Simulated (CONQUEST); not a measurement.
Run report: WTe2, single-point calculation at one volume of an equation of state

WTe2 (Pmn2₁, 12 atoms in the cell), computed with Kohn-Sham DFT of a periodic cell, LDA, PseudoDojo NC LDA, no spin polarisation (CONQUEST 1.3).

The structure derives from an entry of the Crystallography Open Database. It belongs to a series of runs on one base structure; here: volume scaled by 0.94.

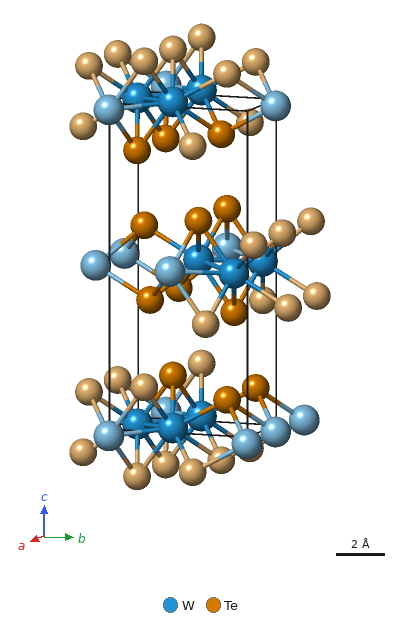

Figure 1. The input geometry (ball-and-stick view of the cell of the calculation, seen slightly off an axis; neighbours outside the cell are drawn fainter). Near neighbours in the crystal (not all of them lie inside the picture): W has 6 Te at 2.65 to 2.76 Å and 2 W at 2.80 Å; Te has 3 W at 2.65 to 2.76 Å.

Summary:

| quantity | value |
| --- | --- |
| outcome | converged |
| space group (tolerance 0.01 Å) | Pmn2₁ (31) |
| electrons treated | 184 |
| free energy | −31038.1885 eV |
| Fermi energy | −4.936 eV |
| gap on the k-point mesh | none (metallic) |
| pressure | 7.27 GPa |
| largest force (length of the vector) | 1.474 eV/Å |
| hardware | 1 thread of AMD EPYC (Zen 3), 176 GiB of memory available, shared host |
| wall time | 4.6 min |
| peak memory | 2.4 GiB |

Remarks:

Spin–orbit coupling is left out, which matters for W. The cell is under a pressure of 7.3 GPa at this level, so it is not at its volume of zero pressure.

Input:
```
IO.Title Te2W
IO.Coordinates coords.dat
IO.FractionalAtomicCoords T
IO.Iprint 2
IO.Iprint_init 1
General.NumberOfSpecies 2
General.PseudopotentialType hamann
AtomMove.TypeOfRun static
AtomMove.FullStress T
Grid.PointsAlongX 36
Grid.PointsAlongY 60
Grid.PointsAlongZ 144
DM.SolutionMethod diagon
Diag.MPMesh T
Diag.GammaCentred T
Diag.MPMeshX 4
Diag.MPMeshY 3
Diag.MPMeshZ 1
Diag.kT 0.00183747
minE.SCTolerance 1e-6
SC.MaxIters 100
IO.AtomChargeOutput T
SC.KerkerPreCondition T
SC.KerkerFactor 0.3
SC.LinearMixingFactor 0.3
%block ChemicalSpeciesLabel
1 183.850 W
2 127.600 Te
%endblock
```

Command:
```bash
Conquest
```

The program's output:
```
Simulation cell dimensions:     6.4716 a0 x    11.6289 a0 x    26.0457 a0

      Atomic coordinates (a0)
         Atom         X         Y         Z  Species
            1    0.0000   10.4718   13.0228        1
            2    3.2358    1.1571    0.0000        1
            3    3.2358    6.2959   13.4109        1
            4    0.0000    5.3330    0.3881        1
            5    3.2358    9.3055    9.3764        2
            6    0.0000    2.3235   22.3993        2
            7    0.0000    9.9044    2.8833        2
            8    3.2358    1.7246   15.9061        2
            9    3.2358    4.1387    4.0397        2
           10    0.0000    7.4902   17.0625        2
           11    0.0000    3.4201   10.5094        2
           12    3.2358    8.2089   23.5323        2

         Monkhorst-Pack mesh:   4 x   3 x   1 gamma-centred
        This calculation includes non-local pseudopotentials,
         with a maximum core radius of      7.87260436

    Job title: Te2W
    Job to be run: static calculation

    Ground state search:
      Support functions represented with PAO basis
      1:1 PAO to SF mapping
      Non-spin-polarised electrons
      Solving for the K matrix using diagonalisation
      Using Fermi-Dirac smearing

    Integration grid size:     36 x   60 x  144

    Integration grid spacing:  0.180 a0 x 0.194 a0 x 0.181 a0

    Number of species:  2
    --------------------------------------------------------
    |   #  mass (au)  Charge (e)  SF Rad (a0)  NSF  Label  |
    --------------------------------------------------------
    |   1    183.850      14.000        8.140   19  W      |
    |   2    127.600      16.000        7.171   18  Te     |
    --------------------------------------------------------
          SCF tolerance:                 0.00000100
          SCF iterations:               100

    LibXC version:  6. 2. 2
    Using the LDA functional Slater exchange
    Using the LDA functional Perdew & Wang

           radial cut-off to be used is taken to be max PAO cut-off radius for this species:    7.872604

           greatest ang. mom. for making density from PAOs:  2

           radial cut-off to be used is taken to be max PAO cut-off radius for this species:    6.869827

           greatest ang. mom. for making density from PAOs:  2
    Minimum blocs/proc is     4860. Maximum blocs/proc is     4860
    set_atom_dens: In set_atomic_density, electrons :     184.000000000000
 matrix_size & matrix_size_padH =          220         220

    Screened ion int: energy:    -836.898886197215 Ha

    new_SC_potl: Starting.  Tolerance:  0.10000E-05

    PulayMixSC: Starting Pulay mixing, A_up =  0.300 A_dn =  0.300
    PulayMixSC: Spin non-polarised calculation.
    PulayMixSC: with Kerker preconditioning, q0 =  0.300
          Harris-Foulkes Energy            :     -1140.699731569160804 Ha
          GroundState Energy (E-(1/2)TS)   :     -1140.700397160741204 Ha
          Free Energy (E-TS)               :     -1140.701062752321832 Ha
          DFT Total Energy                 :     -1140.372059424286363 Ha
          Total number of electrons        :       184.000000000001847
    PulayMixSC: Pulay iteration     1 residual:              0.83345E-03
          Harris-Foulkes Energy            :     -1140.678448080073849 Ha
          GroundState Energy (E-(1/2)TS)   :     -1140.679035896098412 Ha
          Free Energy (E-TS)               :     -1140.679623712122975 Ha
          DFT Total Energy                 :     -1140.473442941115081 Ha
          Total number of electrons        :       184.000058152132510
    PulayMixSC: Pulay iteration     2 residual:              0.66384E-03
          Harris-Foulkes Energy            :     -1140.642949816284954 Ha
          GroundState Energy (E-(1/2)TS)   :     -1140.643472421751085 Ha
          Free Energy (E-TS)               :     -1140.643995027217215 Ha
          DFT Total Energy                 :     -1140.615924549326792 Ha
          Total number of electrons        :       184.000214655671101
    PulayMixSC: Pulay iteration     3 residual:              0.29847E-03
          Harris-Foulkes Energy            :     -1140.634376552756521 Ha
          GroundState Energy (E-(1/2)TS)   :     -1140.634897003999868 Ha
          Free Energy (E-TS)               :     -1140.635417455242987 Ha
          DFT Total Energy                 :     -1140.625814811598957 Ha
          Total number of electrons        :       184.000209657548965
    PulayMixSC: Pulay iteration     4 residual:              0.12771E-03
          Harris-Foulkes Energy            :     -1140.632592201889565 Ha
          GroundState Energy (E-(1/2)TS)   :     -1140.633104705478672 Ha
          Free Energy (E-TS)               :     -1140.633617209068007 Ha
          DFT Total Energy                 :     -1140.627019193754222 Ha
          Total number of electrons        :       184.000185835632777
    PulayMixSC: Pulay iteration     5 residual:              0.79977E-04
          Harris-Foulkes Energy            :     -1140.631636330344008 Ha
          GroundState Energy (E-(1/2)TS)   :     -1140.632145184903493 Ha
          Free Energy (E-TS)               :     -1140.632654039462977 Ha
          DFT Total Energy                 :     -1140.630886392976890 Ha
          Total number of electrons        :       184.000188448046032
    PulayMixSC: Pulay iteration     6 residual:              0.36943E-04
          Harris-Foulkes Energy            :     -1140.631497833766389 Ha
          GroundState Energy (E-(1/2)TS)   :     -1140.632003565434388 Ha
          Free Energy (E-TS)               :     -1140.632509297102388 Ha
          DFT Total Energy                 :     -1140.631143924734261 Ha
          Total number of electrons        :       184.000190254548670
    PulayMixSC: Pulay iteration     7 residual:              0.25093E-04
          Harris-Foulkes Energy            :     -1140.631412327782982 Ha
          GroundState Energy (E-(1/2)TS)   :     -1140.631914349587760 Ha
          Free Energy (E-TS)               :     -1140.632416371392537 Ha
          DFT Total Energy                 :     -1140.631333130931125 Ha
          Total number of electrons        :       184.000194582312133
    PulayMixSC: Pulay iteration     8 residual:              0.12831E-04
          Harris-Foulkes Energy            :     -1140.631405699772586 Ha
          GroundState Energy (E-(1/2)TS)   :     -1140.631907260805292 Ha
          Free Energy (E-TS)               :     -1140.632408821837771 Ha
          DFT Total Energy                 :     -1140.631352255679531 Ha
          Total number of electrons        :       184.000194354905005
    PulayMixSC: Pulay iteration     9 residual:              0.11127E-04
          Harris-Foulkes Energy            :     -1140.631392786819561 Ha
          GroundState Energy (E-(1/2)TS)   :     -1140.631892227166418 Ha
          Free Energy (E-TS)               :     -1140.632391667513502 Ha
          DFT Total Energy                 :     -1140.631383914878370 Ha
          Total number of electrons        :       184.000191830173009
    PulayMixSC: Pulay iteration    10 residual:              0.46914E-05
          Harris-Foulkes Energy            :     -1140.631392665988415 Ha
          GroundState Energy (E-(1/2)TS)   :     -1140.631891879830391 Ha
          Free Energy (E-TS)               :     -1140.632391093672368 Ha
          DFT Total Energy                 :     -1140.631385803431840 Ha
          Total number of electrons        :       184.000191570663588
    PulayMixSC: Pulay iteration    11 residual:              0.39499E-05
          Harris-Foulkes Energy            :     -1140.631392321540261 Ha
          GroundState Energy (E-(1/2)TS)   :     -1140.631890996221728 Ha
          Free Energy (E-TS)               :     -1140.632389670902967 Ha
          DFT Total Energy                 :     -1140.631389018546543 Ha
          Total number of electrons        :       184.000194177088360
    PulayMixSC: Pulay iteration    12 residual:              0.20927E-05
          Harris-Foulkes Energy            :     -1140.631392127159870 Ha
          GroundState Energy (E-(1/2)TS)   :     -1140.631890683692745 Ha
          Free Energy (E-TS)               :     -1140.632389240225621 Ha
          DFT Total Energy                 :     -1140.631390078518052 Ha
          Total number of electrons        :       184.000194568194672
    PulayMixSC: Pulay iteration    13 residual:              0.16274E-05
          Harris-Foulkes Energy            :     -1140.631392206026703 Ha
          GroundState Energy (E-(1/2)TS)   :     -1140.631890660327599 Ha
          Free Energy (E-TS)               :     -1140.632389114628495 Ha
          DFT Total Energy                 :     -1140.631390589017883 Ha
          Total number of electrons        :       184.000194060504811
    PulayMixSC: Pulay iteration    14 residual:              0.13963E-05
          Harris-Foulkes Energy            :     -1140.631392575038262 Ha
          GroundState Energy (E-(1/2)TS)   :     -1140.631890809625475 Ha
          Free Energy (E-TS)               :     -1140.632389044212687 Ha
          DFT Total Energy                 :     -1140.631391548727834 Ha
          Total number of electrons        :       184.000193050469761
    PulayMixSC: Pulay iteration    15 residual:              0.95219E-06
    PulayMixSC: Reached SCF tolerance of  0.95219E-06 after     15 iterations
      | Number of electrons      =       184.000193
      |* band energy as 2Tr[K.H] =      -211.309397088052521 Ha
      |  screened ion-ion energy =      -836.898886197214551 Ha
      |  Ha correction           =         1.427146755267121 Ha
      |  XC correction           =       -93.850441414517135 Ha
      | GS Energy as E-(1/2)TS   =     -1140.631890809625475 Ha
      | Free Energy as E-TS      =     -1140.632389044212687 Ha
      |* Harris-Foulkes energy   =     -1140.631392575038262 Ha
      |* DFT total energy        =     -1140.631391548727834 Ha
      |  estimated accuracy      =        -0.000001026310429 Ha

    force: Forces on atoms (Ha/a0)
    force:  Atom   X              Y              Z
    force:     1   0.0000000000   0.0038382512   0.0014805210
    force:     2  -0.0000000000  -0.0038382512   0.0014805210
    force:     3  -0.0000000000  -0.0023267645  -0.0016633150
    force:     4   0.0000000000   0.0023267645  -0.0016633150
    force:     5  -0.0000000000   0.0006920051  -0.0286557452
    force:     6  -0.0000000000  -0.0006920051  -0.0286557452
    force:     7  -0.0000000000  -0.0003030973   0.0155832230
    force:     8  -0.0000000000   0.0003030973   0.0155832230
    force:     9  -0.0000000000   0.0012213652   0.0276354680
    force:    10  -0.0000000000  -0.0012213652   0.0276354680
    force:    11   0.0000000000  -0.0008089620  -0.0145744612
    force:    12  -0.0000000000   0.0008089620  -0.0145744612

    force: Maximum force :        0.02865575(Ha/a0) on atom         5 in z direction
    force: Force Residual:        0.01856495 Ha/a0
    force: Total stress:         -6.25155671     0.00000000     0.00000000 GPa
                             0.00000000    -6.76124394    -0.00000000
                             0.00000000    -0.00000000    -8.80718771
    force: Average pressure:      7.27332945 GPa

    force: Finished force
    get_E_and_F: Change in energy during last step of electronic optimisation: -0.36901E-06

    BIBLIOGRAPHY: Please consider citing the following references in the conquest.bib file

    CONQUEST:         Bowler2002pt, Miyazaki2004, Nakata2020
    Basis:            Bowler2019
    DM:               Bowler:2006xr
    Pseudopotentials: Hamann2013, Bowler2019
    XC references from LibXC:
      P. A. M. Dirac.,  Math. Proc. Cambridge Philos. Soc. 26, 376 (1930)
```

File coords.dat:
```
    6.4716185156     0.0000000000     0.0000000000
    0.0000000000    11.6289209138     0.0000000000
    0.0000000000     0.0000000000    26.0456729157
12
  0.0000000000   0.9005000000   0.5000000000 1 T T T
  0.5000000000   0.0995000000   0.0000000000 1 T T T
  0.5000000000   0.5414000000   0.5149000000 1 T T T
  0.0000000000   0.4586000000   0.0149000000 1 T T T
  0.5000000000   0.8002000000   0.3600000000 2 T T T
  0.0000000000   0.1998000000   0.8600000000 2 T T T
  0.0000000000   0.8517000000   0.1107000000 2 T T T
  0.5000000000   0.1483000000   0.6107000000 2 T T T
  0.5000000000   0.3559000000   0.1551000000 2 T T T
  0.0000000000   0.6441000000   0.6551000000 2 T T T
  0.0000000000   0.2941000000   0.4035000000 2 T T T
  0.5000000000   0.7059000000   0.9035000000 2 T T T
```

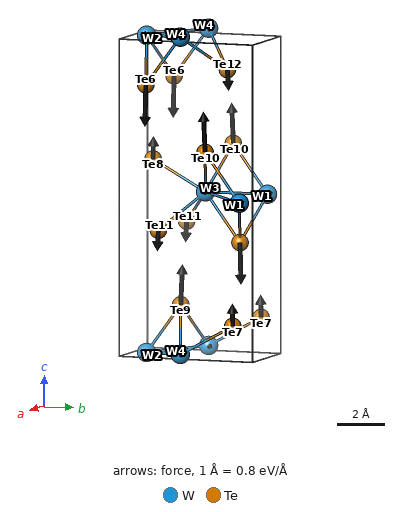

Figure 2. Forces on the atoms as black arrows (ball-and-stick view of the cell of the calculation, seen slightly off an axis; atoms are numbered from 1 in the order of the input). The largest act on Te5, Te6 (1.47 eV/Å); Te9, Te10 (1.42 eV/Å); Te7, Te8 (0.80 eV/Å); Te11, Te12 (0.75 eV/Å). The geometry is not a stationary point of this energy.
